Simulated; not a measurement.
System: zincblende AlN, space group F-43m, 2 atoms in the primitive cell, relaxed with r2SCAN; cubic a = 4.370 Å. Starting point: PBE, built-in PAW set, no spin polarisation, no spin-orbit coupling, 6×6×6 k mesh, 420 eV cutoff, fixed occupations. Many-body step: G0W0 with empty bands 33, screening cutoff 80 eV and frequency treatment contour deformation.

In PBE the smallest gap over these k points is 3.32 eV, with direct gaps of 4.17 eV at Γ, 5.09 eV at X and 7.85 eV at L.

> What does G0W0 give?

Over the k points that were corrected, the smallest gap goes from 3.32 eV in PBE (Γ to X) to 4.40 eV in G0W0 (Γ to X), a change of +1.08 eV (+32 %). Counted from the valence top, the lowest empty level moves by +1.42 eV at Γ, +1.08 eV at X and +1.53 eV at L; over the 9 points that were corrected the shifts run from +1.08 to +1.69 eV: a spread of 0.61 eV on a mean of 1.44 eV, so one scissor shift doesn't describe this level. Only two empty levels a point were corrected, so a higher one could drop under them. The top filled level also moves against the valence top, by −0.27 eV at X. Down to 2.5 eV under the top, the filled levels drop by about 0.15 eV more for each eV of depth, so the valence band is stretched by about 15 %.

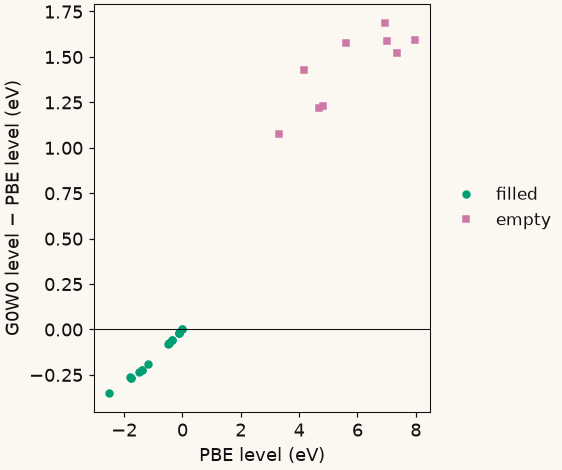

Change of each level from PBE to G0W0 against its PBE energy, both sets counted from their own valence top.

| k point | PBE direct gap (eV) | G0W0 direct gap (eV) |
| --- | --- | --- |
| Γ | 4.17 | 5.60 |
| X | 5.09 | 6.43 |
| L | 7.85 | 9.45 |

The k mesh is thin for GW. The usual form of AlN is wurtzite. Bands, cutoffs and mesh are finite, so these values aren't at the basis limit.

Run time: the run behind this (2 atoms in its input) took 1.4 s of wall time on 4 threads of AMD EPYC 9R45 (Zen 5), with a peak memory of 0.34 GiB. Launch command: `dft run input.yaml --threads 4 --pin off --max-ram 5529MiB --backend cpu --events-out ev --progress --plain --runs-dir out`. The host was shared with other jobs. The program was a development build.
